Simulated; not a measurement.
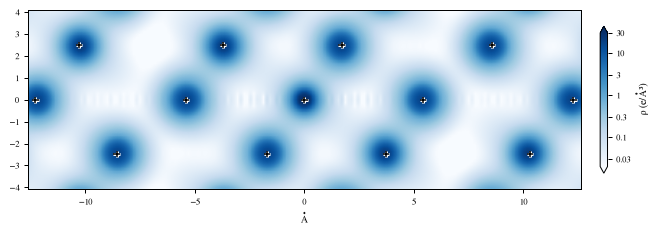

The valence charge density (pseudo) on a plane through atoms (crosses mark nuclei in the plane).

All numbers below come from DFT PBE, scalar-relativistic, plane waves, PAW.

Candidates:
A. GeSb4Te7, a = 4.32 Å, b = 4.32 Å, c = 24.56 Å, α = 90.00°, β = 90.00°, γ = 120.00°. Space group P-3m1; a structure from a database of computed crystals, not necessarily the ambient phase.
B. CaNi2As2, a = 4.10 Å, b = 4.10 Å, c = 10.01 Å, α = 90.00°, β = 90.00°, γ = 90.00°. Space group I4/mmm; a structure from a database of computed crystals, not necessarily the ambient phase; computed without spin polarisation.
C. Pt, a = 3.97 Å, b = 3.97 Å, c = 3.97 Å, α = 90.00°, β = 90.00°, γ = 90.00°. Space group Fm-3m.

**Which system is this?**

Candidate A: GeSb4Te7 on the (110) plane of the conventional cell, which holds Ge, Sb and Te. Ge–Te (3.02 Å): ρ at the midpoint is about 0.25 e/Å³. Sb–Te (3.02 Å): ρ at the midpoint is about 0.31 e/Å³.

Run times: 3 timed runs behind this took 4.9 to 49 s of wall time each, on 2 to 8 threads of various AMD EPYC and Intel Xeon processors. The hosts were shared, so the times are rough. The program was a development build.
